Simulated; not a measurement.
Consider Hg.

Input

```
crystal:
  lattice:
    - [4.6290442742, 0.0, 0.0]
    - [-2.3145221371, 4.0088699367, 0.0]
    - [0.0, 0.0, 3.9459016228]
  atoms:
    - { symbol: Hg, position: [0.3333333333, 0.6666666667, 0.5] }
    - { symbol: Hg, position: [0.0, 0.0, 0.0] }
    - { symbol: Hg, position: [0.6666666667, 0.3333333333, 0.5] }
kpoints:
  mp_grid: { grid: [8, 8, 9] }
scf:
  occupations: { method: fermi_dirac, width: 0.05 }
hamiltonian:
  xc: pbesol
  pseudopotentials: { kind: paw }
output:
  forces: true
  stress: true
  eigenvalues: true
  efg: { contact_densities: true }
  write_density: true
  write_potential: true
  elf: true
  volumetric_format: npy
```

Run with:

```sh
dft run input.yaml --threads 1 --pin off --max-ram 4096MiB --backend cpu --events-out ev --progress --plain --runs-dir out
```

Below, planes, directions and counts refer to the conventional cell (a = 4.63 Å, b = 4.63 Å, c = 3.95 Å, α = 90.00°, β = 90.00°, γ = 120.00°).

Space group P6/mmm; computed pressure about 4 GPa in this cell.

The calculation used DFT, PBEsol, PAW with the program's default frozen-core files, scalar-relativistic.

Predict the valence pseudo-density and electron localisation function between the atoms.

Answer. Hg–Hg (2.67 Å): ρ is about 0.41 e/Å³ halfway; the ELF is about 0.25 at the midpoint (no localised pair shows between them).

Does the calculation give a band gap?

Answer. It has no gap at the Fermi level in this calculation.

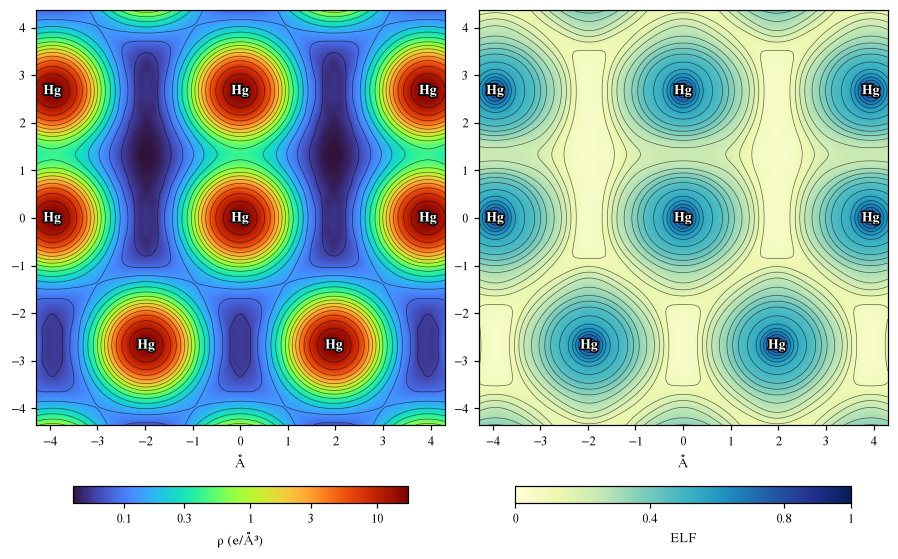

Computed valence pseudo-density and electron localisation function on the (110) plane of the conventional cell, in this order. 

Core electrons are frozen (PAW), and the valence fields are smoothed inside the atomic spheres.

Timing: the run behind this (3 atoms in its input) took 11 s of wall time on one thread of Arm Neoverse V1, with a peak memory of 0.43 GiB. The host was shared with other jobs. The program was a development build.
